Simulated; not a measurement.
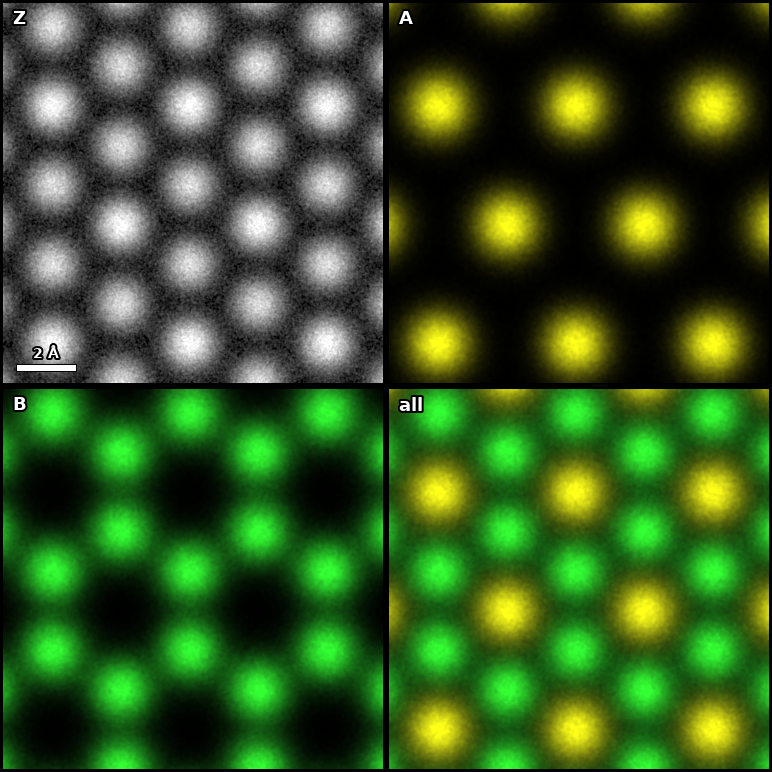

BaSn2 (P-3m1, No. 164) along [001]. Panel Z: Simulation: incoherent imaging, intensity Z^1.8 per atom, probe width 1.30 Å, thin sample. The probe carries 25 % of its weight in a tail 2.5 times as wide. The display is stretched by a gamma of 0.65; percentages refer to the linear signal. Shot noise was added. The other panels are simulated element maps (the number of atoms of one element along the beam, blurred by 1.7 Å, with counting noise; each on its own scale, no channelling); the last overlays them. Structure used: coordinates from a relaxation with DFT PBEsol, scalar-relativistic, plane waves, PAW.

Space group P-3m1 (No. 164). a = 4.682 Å, b = 4.682 Å, c = 5.421 Å, α = 90.00°, β = 90.00°, γ = 120.00°
| atom | site | symmetry | x | y | z |
| --- | --- | --- | --- | --- | --- |
| Ba | 1b | -3m. | 0.0000 | 0.0000 | 0.5000 |
| Sn | 2d | 3m. | 0.6667 | 0.3333 | 0.8957 |

### Which element does each lettered map show?

A: Ba, B: Sn. The projected cell (4.68 × 4.68 Å, 120°) holds 3 columns: 2 of Sn and 1 of Ba. No column is shared by two of the mapped elements.

The PBEsol cell relaxation behind this (3 atoms in its input) took 15 s on 4 threads (processor not recorded). Launch command: `dft run input.yaml --threads 4 --pin off --max-ram 4096MiB --backend cpu --events-out ev --progress --plain --runs-dir out`. The program was a development build.
